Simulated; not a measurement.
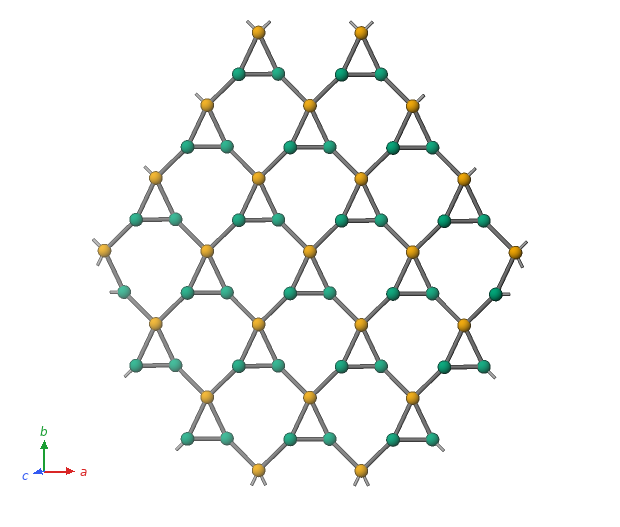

The picture shows a finite piece of the underlying net of a crystal structure, nodes on the atoms' positions. Nodes are coloured by topological kind. One layer is drawn. Short stubs are edges that leave the cut-out.

Describe the net.

Answer. A binodal (3,4)-connected, two-periodic (layers) net.

Give point symbol and coordination sequence of each kind of node.

Answer. 3-connected node: 3.7^2, sequence 3, 6, 11, 14, 17, 22; 4-connected node: 3.7^3.8^2, sequence 4, 6, 12, 12, 20, 18.

Where the net comes from. BaCuB₂O₅ (space group C2, No. 5): the geometry relaxed (final pressure about 1 GPa) with DFT, PAW plane waves, pbe. Bonds are taken as B–O below 1.6 Å and Cu–O below 2.2 Å; Ba is left out of the net, as the electropositive filling of the structure; no other contact counts. Simplification: prune 0- and 1-connected atoms, fold 2-connected ones into links. B is a 3-connected node; Cu is a 4-connected node, in the ratio 2:1. O becomes part of the edges.

Timing: the run behind this (9 atoms in its input) took 57 s of wall time on 2 threads of Intel Xeon 6975P-C (Granite Rapids), with a peak memory of 0.6 GiB. The host was shared with other jobs. The program was a development build.
